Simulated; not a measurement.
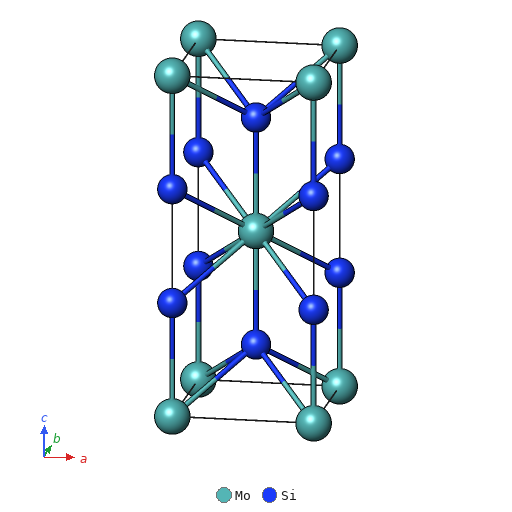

System: Si₂Mo, space group I4/mmm (No. 139). The picture shows the conventional cell.

The given structure:
```
Mo Si
1.0
    -1.60000    1.60000    3.93050
     1.60000   -1.60000    3.93050
     1.60000    1.60000   -3.93050
Mo Si
1 2
Direct
  0.00000 0.00000 0.00000
  0.66700 0.66700 0.00000
  0.33300 0.33300 0.00000
```

How it was computed, with an electronic-structure code: plane-wave DFT, no spin polarisation; energies at scaled volumes of the given cell, shape and fractions fixed, counted from the fit's minimum, third-order Birch-Murnaghan fit. Level: rPW86-PBE.

- k mesh: 12×12×12
- occupations: Fermi–Dirac
- smearing width: 0.05 eV
- potentials: built-in PAW
- wave cutoff: 420 eV
- density cutoff: 1680 eV

Describe the result: the energy and pressure against volume. The volume takes the values 12.61, 12.88, 13.15, 13.42, 13.68, 13.95, 14.22 Å³/atom.

A third-order Birch–Murnaghan fit gives V0 = 13.87 Å³/atom, B0 = 192 GPa and B′ = 4.6. The energy is 81.49 meV/atom at volume 12.61 Å³/atom and 5.16 meV/atom at 14.22 Å³/atom; the lowest computed point is at volume 13.95 Å³/atom (0.31 meV/atom). The pressure falls from 22.69 GPa at volume 12.61 Å³/atom to −4.56 GPa at 14.22 Å³/atom, and changes sign near 13.87 Å³/atom.

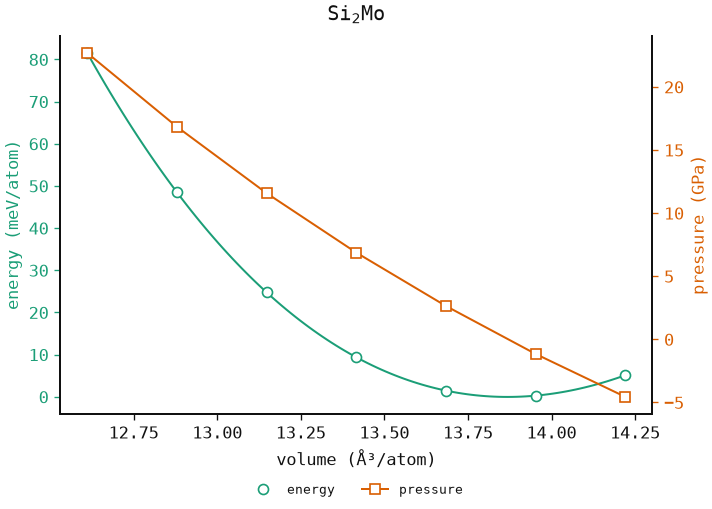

Caveats: the functional was run on potentials made for another functional; the atomic fractions, and in a volume scan the shape, are frozen while scaling, which makes layered, chain and framework solids too stiff.

Run time: the rPW86-PBE equation of state behind this (3 atoms in its input) needed 12 s of wall time on 2 threads of Intel Xeon 6975P-C (Granite Rapids). The host was shared, so the time is rough. The program was a development build.
